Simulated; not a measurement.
## MoS2: single-point calculation

The run: single-point calculation of MoS2 (3 atoms in the cell). Method and program: DFT, PBEsol, plane waves, PAW, no spin polarisation.

The structure derives from an entry of the Crystallography Open Database. The geometry comes from this level: r2scan-rvv10. Figures and captions count atoms from 1; the log counts them from 0 in places.

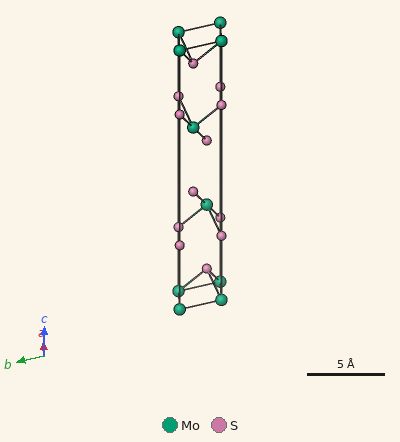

The structure as given in the input (ball-and-stick view of the cell 3 times as large as that of the calculation, set on its symmetry axes, seen at an oblique angle).

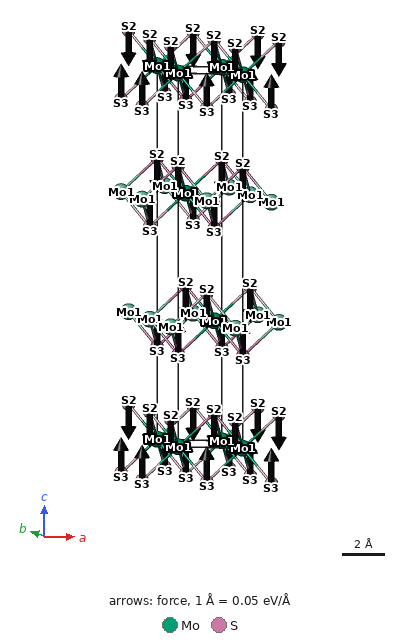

Forces on the atoms as black arrows (ball-and-stick view of the cell 3 times as large as that of the calculation, set on its symmetry axes, seen slightly off an axis; neighbours outside the cell are drawn fainter; atoms are numbered from 1 in the order of the input). The largest act on S2, S3 (0.09 eV/Å). The geometry is not a stationary point of this energy.

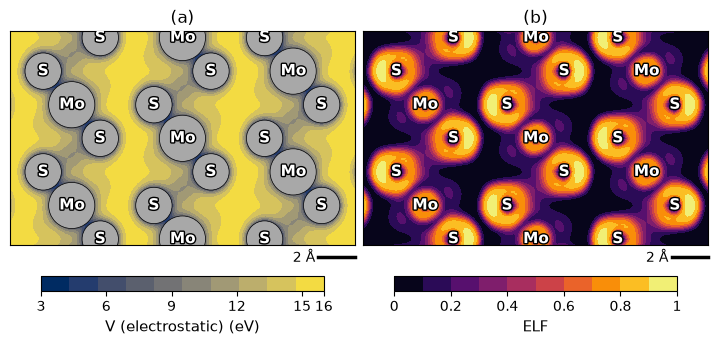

(a) electrostatic potential energy of an electron; (b) electron localisation function on the (110) plane of the conventional cell. Grey discs, where drawn, cover atomic cores. Atoms in the plane: Mo and S. Mo–S (2.42 Å): the ELF is about 0.40 at the midpoint. The strong features right at Mo lie inside the PAW spheres (semicore, d or f shells) and say nothing about bonding. Outside the cores the potential energy rises away from the atoms and is highest about 2.3 Å from the nearest atoms; outside the discs it spans about 12 eV, and its zero is arbitrary. The plotted fields are those of the smooth pseudo-waves, so they aren't physical inside the PAW spheres.

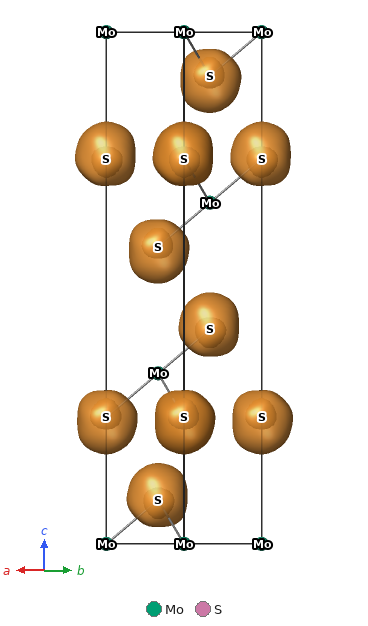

Isosurface of the electron localisation function at 0.7 (orange), seen along [110]. Core shells and regions of very low density are left out. Sticks mark near contacts. The outline is the cell set on symmetry axes. Profiles from the grid: Mo–S (2.42 Å): the ELF is about 0.40 at the midpoint.

The input that produced these results follows, with the program's output.

Input file:
```yaml
crystal:
  lattice:
    - [1.5965458369, 0.9217661687, 6.076940182]
    - [-1.5965458369, 0.9217661687, 6.076940182]
    - [0.0, -1.8435323375, 6.076940182]
  atoms:
    - { symbol: Mo, position: [0.0, 0.0, 0.0] }
    - { symbol: S, position: [0.7525772587, 0.7525772587, 0.7525772587] }
    - { symbol: S, position: [0.2474227413, 0.2474227413, 0.2474227413] }
kpoints:
  mp_grid: { grid: [6, 6, 6] }
hamiltonian:
  xc: pbesol
scf:
  occupations: { method: fermi_dirac, width: 0.02 }
  n_extra_bands: 4
output:
  forces: true
  stress: true
  eigenvalues: true
  write_density: true
  write_potential: true
  elf: true
  volumetric_format: npy
```

Run as:
```bash
dft run input.yaml --threads 4 --pin off --max-ram 3686MiB --backend cpu --events-out ev --progress --plain --runs-dir out
```

Output:
```
basis.fft_grid_basis auto: the FFT boxes are laid along the combinations [[1, -1, 0], [0, 1, 0], [0, -1, 1]] of the cell's own vectors, 3.193, 6.350 and 3.193 Å long. The dense box has 24×45×24 points. Along the cell's own vectors, as sized, it would have 45×45×45, 3.52 times as many. Of the 12 symmetry operations that the crystal satisfies within crystal.symmetry.tolerance (time reversal apart; of a slab, those that keep its plane) the dense box along the cell's own vectors carries 12, and the one as laid loses 8 of those. basis.fft_grid_basis: typed keeps the cell's own vectors: state it where this run's energies or levels are differenced outside the engine with another run's, or held beside a run that keeps those vectors. Those combinations have planes normal to reciprocal vector 3, as the cell's own vectors have. Each planar average written beside output.write_density, output.write_potential has a row for each plane of the box: 24. The volumetric files lie along those combinations, not along the cell's own vectors: a cube or XSF file states them, and fields.json those of NumPy files.
scf.n_extra_bands = 4 over 13 filled bands (N_el = 26.0): the run solves 17 bands
Engine: dft, x86_64-unknown-linux-gnu
Pseudopotentials: kind: paw
Pseudopotential: Mo, paw, valence charge 14, recommended cutoff 420 eV (normal), Mo.paw
Pseudopotential: S, paw, valence charge 6, recommended cutoff 420 eV (normal), S.paw
Functional definition: PBEsol
  exchange = pbesol_x
  correlation = pbesol_c
Crystal: 3 atoms, lattice volume = 53.658 Å³
Basis set: ecut = 420 eV, 1059 PW (Γ), FFT grids on a1−a2, a2, −a2+a3, exchange–correlation on 48×90×48 points (8 copies of the dense FFT grid, shifted against one another)
Bands: 17, of which v1, the nominal top of the filled ones, is band 13 counted from 1 (12 counted from 0)
Symmetry: 12 space group operations
Space group: R-3m (ITA 166), of the structure as read, at distance tolerance 3.8e-5 Å
k-points: 32 of 216
Non-local potential: Mo, projectors of the file, l = 0: 3, l = 1: 2, l = 2: 2, l = 3: 1
Non-local potential: S, projectors of the file, l = 0: 2, l = 1: 2, l = 2: 2
PAW form: soft (Blöchl's): semilocal exchange-correlation on the pseudo side does not see the compensation charge
PAW frozen core: Mo, regenerated for the run's functional, and the local potential with it (the file was generated under x = pbe(κ = 0.804, μ = 0.2195149727645171), c = pbe(β = 0.06672455060314922))
PAW frozen core: S, regenerated for the run's functional, and the local potential with it (the file was generated under x = pbe(κ = 0.804, μ = 0.2195149727645171), c = pbe(β = 0.06672455060314922))
PAW one-centre angular grid: Mo, 590 points (default); XC on 64 Gauss nodes
PAW one-centre angular grid: S, 110 points (default); XC on 64 Gauss nodes
Initial density: superposition of atomic densities (neutral atoms: chi_scale 0, normalization atom), corrected by the library's trained network
Initial wavefunctions: pseudopotential atomic-orbital guess
Functional: x = pbesol(κ = 0.804, μ = 0.12345679012345678), c = pbesol(β = 0.046)
SCF iter   1: F=—  HF=-6669.366766 eV  |F-HF|=—  |Δ(HF+E_count)|=         —  Δρ=6.30e-3  dr2=1.82e-2  ethr=1.77e-3  ⟨swp⟩=6.0  Hψ=3027  notcnv=0
preconditioner: auto → Kerker (q_TF=auto, 2.418 Å⁻¹)  [metal: Δε(μ)=0.018 eV  Ē_g=7.907 eV  σ=0.020 eV  W_gap=0.23  n_scr=16 (ndim 8)  ℏωp=21.5 eV  f_vac=0.009  D(μ)=1.34/eV (n_scr^D=4)]
SCF iter   2: F=—  HF=-6669.363923 eV  |F-HF|=—  |Δ(HF+E_count)|=   2.84e-3  Δρ=3.27e-3  dr2=5.63e-3  ethr=7.01e-5  ⟨swp⟩=2.3  Hψ=1010  notcnv=0
SCF iter   3: F=—  HF=-6669.362738 eV  |F-HF|=—  |Δ(HF+E_count)|=   1.19e-3  Δρ=5.81e-4  dr2=4.48e-4  ethr=2.17e-5  ⟨swp⟩=2.6  Hψ=963  notcnv=0
SCF iter   4: F=—  HF=-6669.362688 eV  |F-HF|=—  |Δ(HF+E_count)|=   4.98e-5  Δρ=1.87e-4  dr2=6.01e-5  ethr=1.72e-6  ⟨swp⟩=2.3  Hψ=804  notcnv=0
SCF iter   5: F=—  HF=-6669.362682 eV  |F-HF|=—  |Δ(HF+E_count)|=   5.81e-6  Δρ=5.75e-5  dr2=7.30e-6  ethr=2.31e-7  ⟨swp⟩=2.2  Hψ=751  notcnv=0
SCF iter   6: F=—  HF=-6669.362683 eV  |F-HF|=—  |Δ(HF+E_count)|=   1.01e-6  Δρ=1.96e-5  dr2=3.29e-7  ethr=2.81e-8  ⟨swp⟩=2.0  Hψ=761  notcnv=0
SCF iter   7: F=-6669.362683 eV  HF=-6669.362683 eV  |F-HF|=5.49e-9  |Δ(HF+E_count)|=   1.31e-7  Δρ=4.05e-6  dr2=8.49e-9  ethr=3.85e-10  ⟨swp⟩=9.9  Hψ=3937  notcnv=0
SCF 1 converged in 7 iterations: F = -6669.362683 eV  dr2 = 8.49e-9
  greatest PAW one-centre occupation: 0.999 electrons in one spin orbital (limit 2), on the Mo atom at site 0 (counted from 0), in its partial waves of l = 0
SCF converged after 7 iterations
Free energy (F): -6669.362683 eV
Harris-Foulkes:  -6669.362683 eV  (|F-HF|=5.49e-9)
Internal energy: -6669.361056 eV  (E = F + TS)
E sigma→0 (E₀):  -6669.361869 eV
Entropy (-TS):   -0.001628 eV (-0.543 meV/atom)
Fermi energy:    10.793807 eV
--- Per-component energies (eV) ---
  E_band       = -157.919177
  E_kinetic    = 654.137581
  E_local      = -1900.975675  (includes V_loc(G=0)·N_el)
  E_nonlocal   = 201.553877
  E_hartree    = 722.602507
  E_xc         = -374.641070
  E_vxc        = -403.226307  (∫ρ·V_xc dr)
  E_paw        = -4311.810411  (= ΣΔE_a)
  E_vpaw       = -154.613701  (= ΣTr[D̂ρ^β])
  E_aug_tail   = 0.000041  (compensation charges beyond the density's cutoff)
  E_ewald      = -1660.561104
  E_core_change = 0.333198  (= ΣΔE_core)
  E_smearing   = -0.001628  (= −TS)
  E_closure    = -0.000000  (closes the sum)
  Σ components = -6669.362683   (vs F -6669.362683, Δ=0.00e0)
--- Forces (eV/Å), atoms counted from 1 ---
  atom   1  Mo     0.00000000     0.00000000    -0.00000000
  atom   2  S     -0.00000000     0.00000000    -0.08770179
  atom   3  S      0.00000000    -0.00000000     0.08770179
  max |Σ_I F_I| component: 1.39e-17 eV/Å
--- Stress (GPa, compression-positive) ---
       -3.724705       0.000000       0.000000
        0.000000      -3.724705      -0.000000
        0.000000      -0.000000      -1.091594
  P = ⅓ Tr σ = -2.8470 GPa (-28.470 kbar)
--- Band table (eV; the first three rows and the last of 32) ---
  k-point 0: bands = ["-50.7241", "-24.8042", "-24.7270", "-24.7270", "-4.0273", "-2.4168", "3.9835", "7.0240", "7.0240", "9.4079", "9.6757", "10.0232", "10.0232", "10.8103", "10.8103", "14.1591", "14.1591"]
  k-point 1: bands = ["-50.7150", "-24.8195", "-24.7858", "-24.7482", "-3.6006", "-2.3317", "4.5240", "6.2892", "7.2014", "8.1258", "9.1881", "9.3946", "9.7936", "11.1497", "11.6353", "13.5605", "13.9755"]
  k-point 2: bands = ["-50.6968", "-25.0004", "-24.7902", "-24.7491", "-2.6806", "-2.0096", "5.0788", "5.4832", "6.3837", "7.0606", "8.1936", "9.2005", "9.2342", "11.9284", "12.1344", "14.0574", "14.3584"]
  k-point 31: bands = ["-50.7241", "-24.8043", "-24.7270", "-24.7270", "-3.6982", "-2.9295", "5.1395", "7.0119", "7.0475", "7.0475", "10.0375", "10.0375", "10.6740", "10.6740", "10.9028", "14.3043", "14.3043"]
```

File rho_z.tsv:
```
# z_ang	rho[e/angstrom^3]
# format = dft-planar-average/11
# lattice	1.596545837	0.921766169	6.076940182
# lattice	-1.596545837	0.921766169	6.076940182
# lattice	0.000000000	-1.843532337	6.076940182
# sites	3
# site	42	0.000000000	0.000000000	0.000000000
# site	16	0.000000000	-0.000000000	13.720100950
# site	16	0.000000000	-0.000000000	4.510719596
0.000000	8.041855e-1
0.264601	7.911011e-1
0.529202	7.499159e-1
0.793802	6.794015e-1
1.058403	5.870423e-1
1.323004	4.901572e-1
1.587605	4.077692e-1
1.852205	3.509984e-1
2.116806	3.192977e-1
2.381407	3.039506e-1
2.646008	2.960535e-1
2.910608	2.916670e-1
3.175209	2.902087e-1
3.439810	2.916670e-1
3.704411	2.960535e-1
3.969011	3.039506e-1
4.233612	3.192977e-1
4.498213	3.509984e-1
4.762814	4.077692e-1
5.027415	4.901572e-1
5.292015	5.870423e-1
5.556616	6.794015e-1
5.821217	7.499159e-1
6.085818	7.911011e-1
```

File v_z.tsv:
```
# z_ang	v_es[eV]	v_tot[eV]
# format = dft-planar-average/11
# xc	pbesol
# density_cutoff_ev	1680
# datasets	Mo=:simpson_from_first_knot:soft:shift=-753884	S=:simpson_from_first_knot:soft:shift=-322627
# lattice	1.596545837	0.921766169	6.076940182
# lattice	-1.596545837	0.921766169	6.076940182
# lattice	0.000000000	-1.843532337	6.076940182
# sites	3
# site	42	0.000000000	0.000000000	0.000000000
# site	16	0.000000000	-0.000000000	13.720100950
# site	16	0.000000000	-0.000000000	4.510719596
0.000000	3.278775e-1	-1.211259e1
0.264601	4.215252e-1	-1.196661e1
0.529202	7.547006e-1	-1.149624e1
0.793802	1.421391e0	-1.063227e1
1.058403	2.427585e0	-9.367463e0
1.323004	3.650990e0	-7.819929e0
1.587605	4.934952e0	-6.163073e0
1.852205	6.139672e0	-4.575335e0
2.116806	7.171860e0	-3.199000e0
2.381407	8.022480e0	-2.087417e0
2.646008	8.735464e0	-1.216156e0
2.910608	9.266015e0	-6.122225e-1
3.175209	9.469444e0	-3.888162e-1
3.439810	9.266015e0	-6.122225e-1
3.704411	8.735464e0	-1.216156e0
3.969011	8.022480e0	-2.087417e0
4.233612	7.171860e0	-3.199000e0
4.498213	6.139672e0	-4.575335e0
4.762814	4.934952e0	-6.163073e0
5.027415	3.650990e0	-7.819929e0
5.292015	2.427585e0	-9.367463e0
5.556616	1.421391e0	-1.063227e1
5.821217	7.547006e-1	-1.149624e1
6.085818	4.215252e-1	-1.196661e1
```

Key numbers:

| quantity | value |
| --- | --- |
| outcome | converged |
| space group (tolerance 0.01 Å) | R-3m (166) |
| electrons treated | 26 |
| free energy | −6669.3627 eV |
| Fermi energy | 10.794 eV |
| band gap | none (metallic) |
| pressure | −2.85 GPa |
| largest force (length of the vector) | 0.088 eV/Å |
| hardware | 4 threads of an x86-64 CPU, shared host |
| wall time | 2.4 s (CPU time 5.8 s) |
| peak memory | 0.37 GiB |
